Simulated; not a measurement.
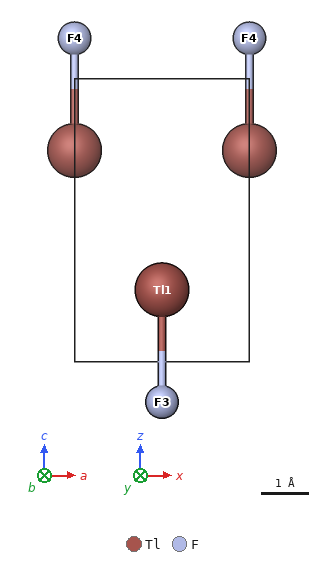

Energy scan for a crystal of TlF (P4/nmm), in which the cell is strained in shear in the xz plane, with the atoms kept at their fractional coordinates. x, y and z are the Cartesian axes of the input. The picture shows the reference cell. The picture is a ball-and-stick view of the cell of the calculation, seen along the b axis.

Method: DFT LDA, scalar-relativistic, plane waves, PAW. Set-up: plane-wave cutoff 420 eV; k-point mesh 6 × 6 × 4; occupations gaussian; smearing width 0.05 eV; no spin polarisation. Energies (free energies at the smearing named) are counted from the cell as listed in its source, which wasn't relaxed.

Input file:
```yaml
crystal:
  lattice:
    - [3.78283, 0.0, 0.0]
    - [0.0, 3.78283, 0.0]
    - [0.0, 0.0, 6.12312]
  atoms:
    - { symbol: Tl, position: [0.5, 0.0, 0.2539] }
    - { symbol: Tl, position: [0.0, 0.5, 0.7461] }
    - { symbol: F, position: [0.5, 0.0, 0.8574] }
    - { symbol: F, position: [0.0, 0.5, 0.1426] }
basis:
  ecutwfc: 420
kpoints:
  mp_grid: { grid: [6, 6, 4] }
hamiltonian:
  xc: lda
scf:
  occupations: { method: gaussian, width: 0.05 }
output:
  forces: true
  stress: true
  eigenvalues: true
  write_density: true
  write_potential: true
  elf: true
  volumetric_format: npy
```

Launched with:
```bash
dft run input.yaml --threads 1 --pin off --max-ram 2560MiB --backend cpu --events-out ev --progress --plain --runs-dir out
```

**Give the energy at each point (the strain: −0.040, −0.030, −0.020, −0.010, 0.000, 0.005, 0.010, 0.015, 0.020, 0.025, 0.030, 0.035, 0.040).**

```tsv
engineering shear strain	ΔE (meV/atom)
−0.040	0.81
−0.030	0.47
−0.020	0.21
−0.010	0.06
0.000	0.00
0.005	0.03
0.010	0.06
0.015	0.13
0.020	0.21
0.025	0.34
0.030	0.47
0.035	0.64
0.040	0.81
```

Points that are alike by symmetry were computed once.

Of the computed points the lowest is at the strain 0.00, 0.00 meV/atom. The end points stand at 0.81 meV/atom (−0.04) and 0.81 meV/atom (0.04). The unrelaxed reference is under a pressure of −3.9 GPa. The distortion takes the space group from P4/nmm to P2_1/m. At the strain −0.04 the cell of the drawing goes a 3.783 → 3.784 Å, c 6.123 → 6.124 Å, β 90.0° → 92.3°.

The computed profile (hollow markers are points alike by symmetry):

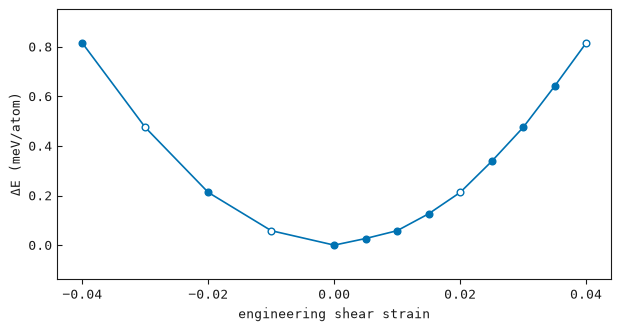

Limits of the set-up: without a dispersion correction the spacing of layers or molecules that only dispersion holds together is unreliable.

Run times: 9 of the runs behind this (LDA single point; inputs of 4 atoms) took 3.7 to 5.6 s of wall time each (median 5.4 s), on one thread of Arm Neoverse V2. The hosts were shared, and the program was a development build.
